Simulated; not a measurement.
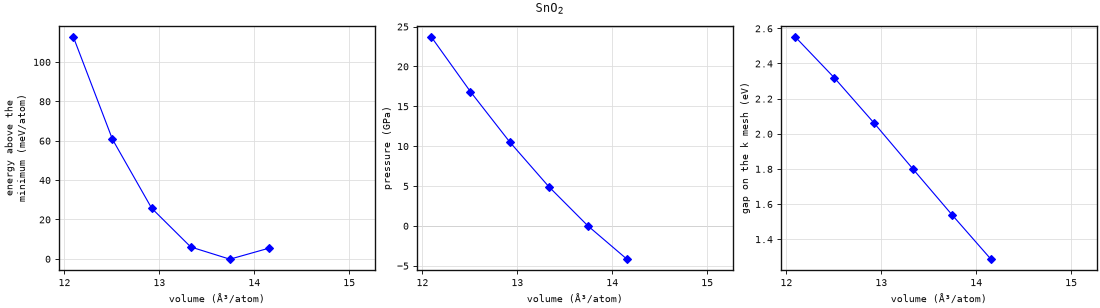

The picture above shows the energy above the minimum, pressure and gap on the k mesh against volume for SnO₂, space group I4_1/amd (No. 141).

Cell as given: a = 5.857 Å, b = 5.857 Å, c = 5.857 Å, α = 139.95°, β = 139.95°, γ = 57.94°; 6 atoms.

Method: third-order Birch-Murnaghan fit to density functional energies at scaled volumes of the given relaxed cell, shape and atoms relaxed at each volume (as far as symmetry leaves them free); energies count from the fitted minimum; plane waves with PAW datasets, Γ-centred k mesh. Level: PBEsol, no spin polarisation.

wave cutoff 420 eV; k mesh 10×10×10; occupations Gaussian; smearing width 0.02 eV.

The points at volume 14.568 Å³/atom and 15.117 Å³/atom are left out of the plot. What values does the calculation give there?

| volume (Å³/atom) | energy above the minimum (meV/atom) | pressure (GPa) | gap on the k mesh (eV) |
| --- | --- | --- | --- |
| 14.568 | 20.9 | −7.73 | 1.052 |
| 15.117 | 54.1 | −11.52 | 0.781 |

Wall time of the runs with 6 atoms in the input, where recorded: PBEsol cell relaxation, 14 s on 4 threads of Intel Xeon 6975P-C (Granite Rapids); PBEsol fixed-volume relaxation (7 runs), 99 s to 2.8 min each on one thread of Arm Neoverse N1. This isn't a like-for-like benchmark. The hosts were shared with other jobs. The program was a development build.
